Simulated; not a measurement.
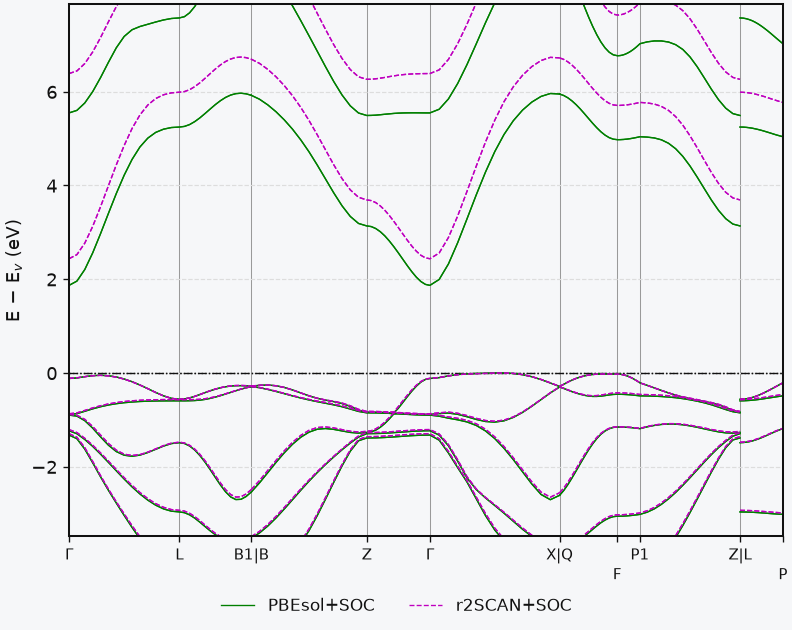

Band structures of SnO$_{2}$, space group R-3m, 3 atoms in the primitive cell (a = 3.234 Å, c = 14.402 Å (hexagonal axes)), by two methods on the same cell. Each is counted from its own valence-band top.

**What changes from one method to the other?**

PBEsol+SOC gives a gap of 1.87 eV along the path and r2SCAN+SOC gives a gap of 2.44 eV along the path. Over the top 3 filled bands the two differ by 0.01 eV on average.

Settings. PBEsol+SOC: built-in PAW, spin-orbit coupling, no magnetisation, 7×7×7 k mesh, 420 eV cutoff, Fermi-Dirac smearing of 0.05 eV. r2SCAN+SOC: built-in PAW, spin-orbit coupling, no magnetisation, 7×7×7 k mesh, 500 eV cutoff, Fermi-Dirac smearing of 0.05 eV.

In reduced coordinates of the cell that was run, L is (0.5, 0, 0), B1 is (0.5, 0.192, −0.192), B is (0.808, 0.5, 0.192), Z is (0.5, 0.5, 0.5), X is (0.346, 0, −0.346), Q is (0.654, 0.346, 0), F is (0.5, 0.5, 0), P1 is (0.654, 0.654, 0.192) and P is (0.808, 0.346, 0.346). Bands are joined in order of energy. The cell is at −7 GPa in r2SCAN+SOC and −5 GPa in PBEsol+SOC. The PAW data sets were made with another functional. LDA, GGA and most meta-GGA functionals understate gaps. The usual form of SnO2 is rutile.

Wall-clock times with 3 atoms in the input: PBEsol band structure with spin-orbit coupling, 29 s on 2 threads of Arm Neoverse V1; r2SCAN band structure with spin-orbit coupling, 67 s on 2 threads of Intel Xeon at 2.7 GHz. Each time covers all that its run computed. The hosts were shared with other jobs. The program was a development build.
